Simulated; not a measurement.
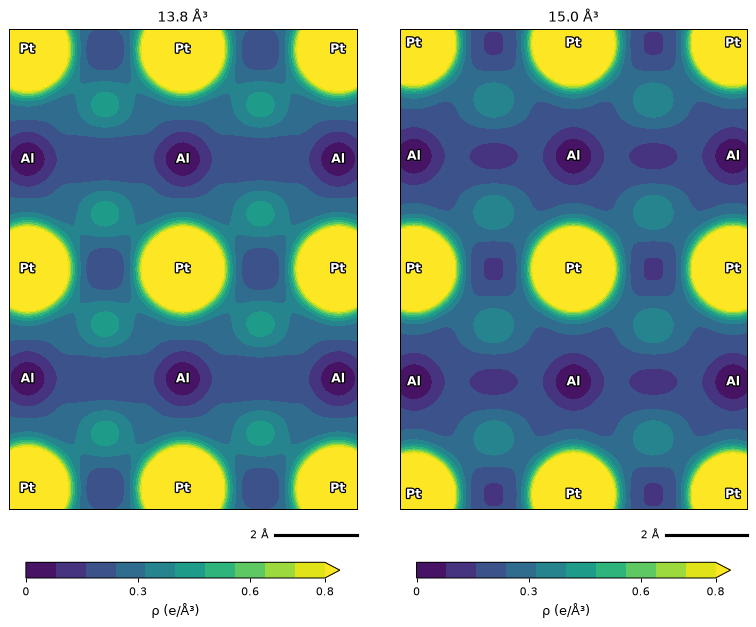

AlPt3. The valence pseudo-density of cells scaled evenly to different volumes (given per atom above each panel), on the (110) plane of each (indices in the axes of the cell below), at one length scale and on one colour scale.

A structure from a database of computed crystals, not necessarily the ambient phase.

All numbers below come from Kohn-Sham DFT of a periodic cell, PBE, built-in PAW.

In a PAW calculation such maps are meaningful between the atoms, not at the nuclei.

The largest cell:

```
Pt Al
1.0
     3.91569    0.00000    0.00000
     0.00000    3.91569    0.00000
     0.00000    0.00000    3.91569
Pt Al
3 1
Direct
  0.50000 0.00000 0.50000
  0.50000 0.50000 0.00000
  0.00000 0.50000 0.50000
  0.00000 0.00000 0.00000
```

| volume (Å³/atom) | Al–Pt contact in the plane (Å) | ρ at its midpoint (e/Å³) | pressure (GPa) | 
| --- | --- | --- | --- |
| 13.83 | 2.694 | 0.341 | 23.6 | 
| 14.13 | 2.713 | ? | ? | 
| 15.01 | 2.769 | 0.300 | 0.6 | 

**Estimate the missing row, and compare with the calculation.**

Over the known rows ln ρ falls by 1.71 per Å of Al–Pt distance (the line through the two), which gives 0.330 e/Å³ at 2.713 Å; the calculation gives 0.330 e/Å³. For the pressure, a straight line in volume between the neighbouring rows gives 17.8 GPa; the calculation gives 16.8, lower because pressure rises ever faster on compression.

Cost: 3 timed runs behind this (PBE single point; inputs of 4 atoms) took 1.2 to 1.3 s of wall time each, on 2 threads of Arm Neoverse V2. Launch command: `dft run input.yaml --threads 2 --pin off --max-ram 5120MiB --backend cpu --events-out ev --progress --plain --runs-dir out`. The hosts were shared, so the times are rough. The program was a development build.
